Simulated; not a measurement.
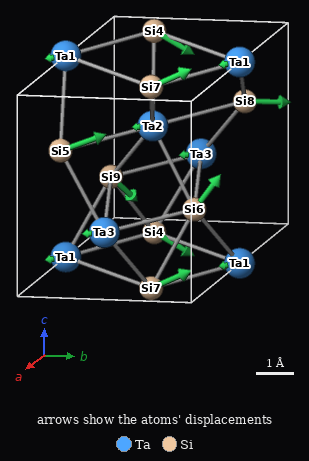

One vibrational mode of a crystal of TaSi$_{2}$ at the zone centre. The green arrows are the displacements of the atoms (eigenvector over the root of the mass), of arbitrary overall length and sign. The picture is a ball-and-stick view of the cell of the calculation, seen from a free direction.

Computed with DFT PBE, scalar-relativistic, plane waves, PAW.

The input:
```yaml
crystal:
  lattice:
    - [4.8028917581, 0.0, 0.0]
    - [-2.4014458791, 4.1594262742, 0.0]
    - [0.0, 0.0, 6.6073086527]
  atoms:
    - { symbol: Ta, position: [0.5, 0.0, 0.0] }
    - { symbol: Ta, position: [0.5, 0.5, 0.6666666667] }
    - { symbol: Ta, position: [0.0, 0.5, 0.3333333333] }
    - { symbol: Si, position: [0.1594222525, 0.318844505, 0.0] }
    - { symbol: Si, position: [0.8405777475, 0.1594222525, 0.6666666667] }
    - { symbol: Si, position: [0.681155495, 0.8405777475, 0.3333333333] }
    - { symbol: Si, position: [0.8405777475, 0.681155495, 0.0] }
    - { symbol: Si, position: [0.1594222525, 0.8405777475, 0.6666666667] }
    - { symbol: Si, position: [0.318844505, 0.1594222525, 0.3333333333] }
basis:
  ecutwfc: 420
kpoints:
  mp_grid: { grid: [12, 12, 6] }
hamiltonian:
  xc: pbe
scf:
  occupations: { method: fermi_dirac, width: 0.15 }
output:
  eigenvalues: true
phonons:
  method: dfpt
  eigenvectors: true
```

Launched with:
```bash
dft run input.yaml --threads 1 --pin off --max-ram 2560MiB --backend cpu --events-out ev --progress --plain --runs-dir out
```

The frequencies depend somewhat on the k-mesh and the smearing.

### What mode is this, and where does it lie in the spectrum?

This is the E₁ mode (doubly degenerate; one member of the set is drawn) at 221 cm⁻¹, optical level 5 of 15, counted from below (close levels taken together), infrared- and Raman-active by symmetry. The kinetic energy is shared as Si 83 %, Ta 17 %. In this calculation the crystal has no gap, so free carriers would screen its infrared response.

The PBE phonon run behind this took 14 min (wall time) on one thread of Intel Xeon 6975P-C (Granite Rapids), with a peak memory of 1.7 GiB. The host was shared with other jobs. The program was a development build.
